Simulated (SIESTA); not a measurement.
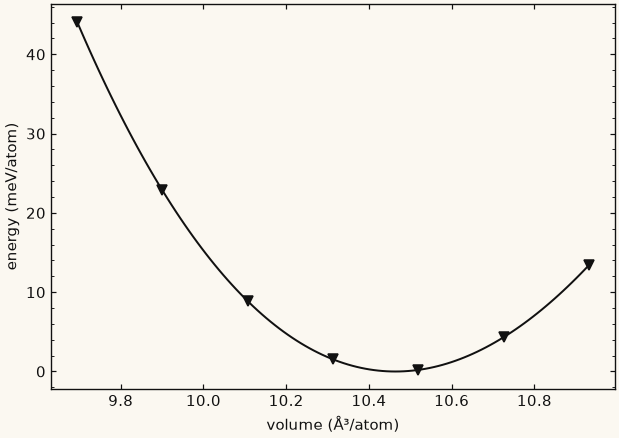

The plot gives the computed energy against volume.

Method: DFT in numerical atomic orbitals with pseudopotentials, no spin polarisation; energies at scaled volumes of the given cell, shape and fractions fixed, counted from the fit's minimum, third-order Birch-Murnaghan fit (SIESTA 5.4.2). Level: AM05.

Q: For which of these solids was it computed?
A. SiC, P6_3mc (No. 186)
B. BAs, F-43m (No. 216)
C. HgS, F-43m (No. 216)

A: A, SiC: energy from 0.20 meV/atom to 44.13 meV/atom, V0 10.46 Å³/atom, B0 221 GPa. The others give: BAs, energy from 0.13 meV/atom to 43.42 meV/atom, V0 13.96 Å³/atom, B0 125 GPa; HgS, energy from 0.09 meV/atom to 57.46 meV/atom, V0 26.15 Å³/atom, B0 58.4 GPa.

For BAs, limits of the calculation: mulliken charges of long orbitals.

For HgS, limits of the calculation: short basis over semicore shells; spin-orbit coupling left out, heavy elements; valence orbitals made in semicore potential.

For SiC, limits of the calculation: mulliken charges of long orbitals; the atomic fractions, and in a volume scan the shape, are frozen while scaling, which makes layered, chain and framework solids too stiff.

Timing: 3 timed runs behind this (AM05 equation of state; inputs of 2 to 8 atoms) took 4.5 to 24 min of wall time each, on one thread of Arm Neoverse V1 or Intel Xeon at 2.5 GHz (Skylake/Cascade Lake). The hosts were shared, so the times are rough.
